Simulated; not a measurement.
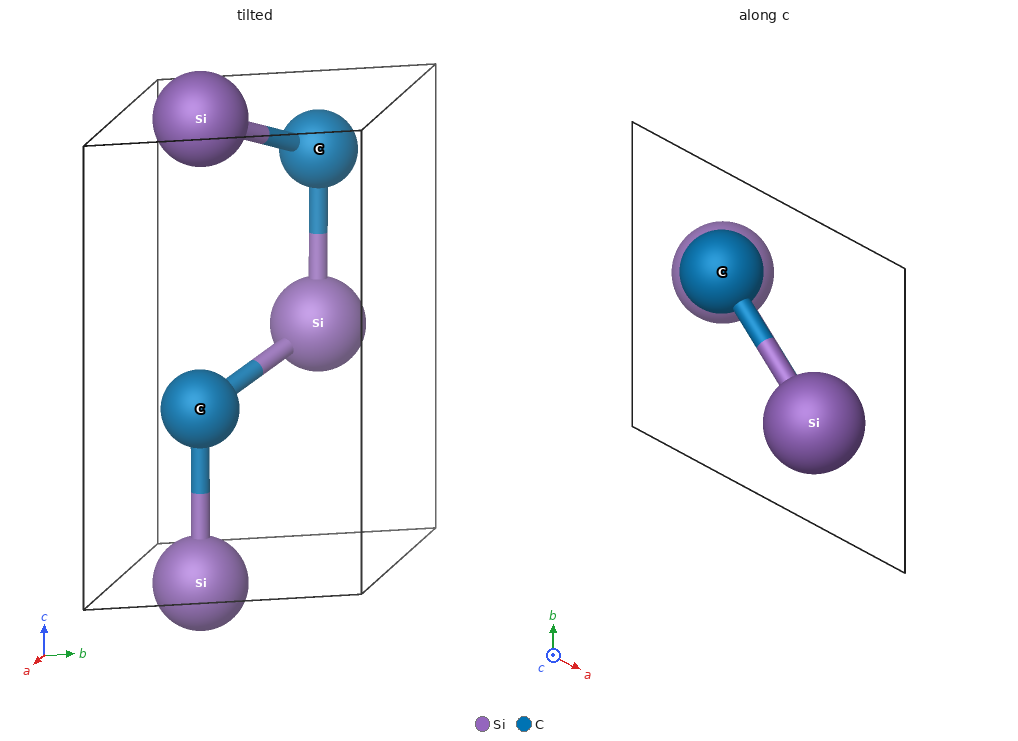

The image is a ball-and-stick drawing of a crystal, viewed slightly off an axis and along the c axis. Lines trace the edges of the unit cell.

SiC, a = 3.08 Å, b = 3.02 Å, c = 5.05 Å, α = 90.00°, β = 90.00°, γ = 118.29°.

Electronic-structure method: DFT, r2SCAN, plane waves, PAW. Parameters: plane-wave cutoff 500 eV, a 12×12×6 k-point grid, no spin polarisation.

Question: What is the band gap, if any?

Answer: A semiconductor at this level, with a gap of 2.47 eV, indirect; the smallest direct gap is 4.32 eV.

Question: How far is the cell from zero pressure?

Answer: The computed pressure is 0.1 GPa, close to zero. The stress isn't hydrostatic: its largest component is 8.4 GPa in size.

The initial geometry was a structure listed in the Materials Project. The cell was then strained or its atoms displaced on purpose. It was run through an electronic-structure code as a DFT input.

Timing: the r2SCAN single point behind this (4 atoms in its input) took 11 s of wall time on 4 threads of Arm Neoverse V1, with a peak memory of 0.62 GiB. The host was shared with other jobs. The program was a development build.
